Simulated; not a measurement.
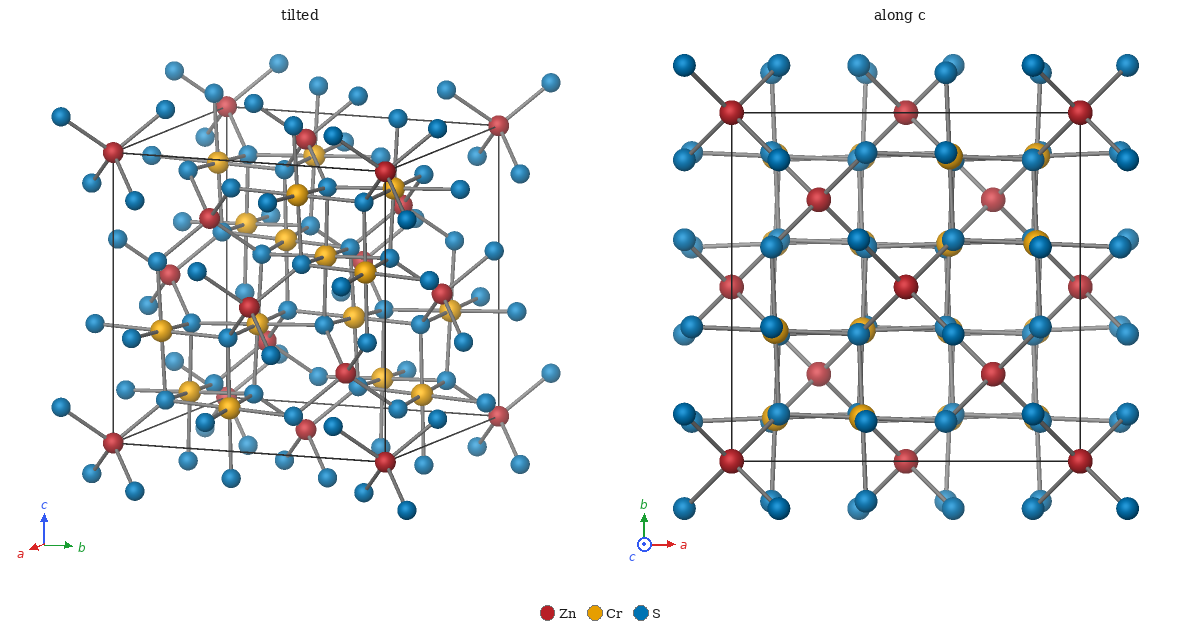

Ball-and-stick representation of a periodic structure, projected slightly off an axis and along the c axis. Atoms at the boundary of the conventional unit cell (the box) are drawn once for each face, edge or corner they touch. A few atoms beyond the faces are included.

Give a description of the structure.

- The stoichiometry is ZnCr$_{2}$S$_{4}$.
- It is face-centred cubic, space group Fd-3m (No. 227).
- It belongs to the family called spinel.
- Atoms per cell: 56 (8 Zn, 16 Cr, 32 S).
- Zn is coordinated by four S in a tetrahedral arrangement. Cr is linked to six S in a distorted octahedral arrangement. Around each S lie three Cr and one Zn.
- The bonds build a three-dimensional framework.

Origin of the cell: a structure as deposited in the Crystallography Open Database. Earlier steps of the study may have refined or changed the cell and positions. A calculation with the program used it as input.

Run time: the run behind this (14 atoms in its input, 3 SCF iterations) took 53 s of wall time on 4 threads of Arm Neoverse V2, with a peak memory of 1.8 GiB. The host was shared, so the time is rough. The program was a development build.
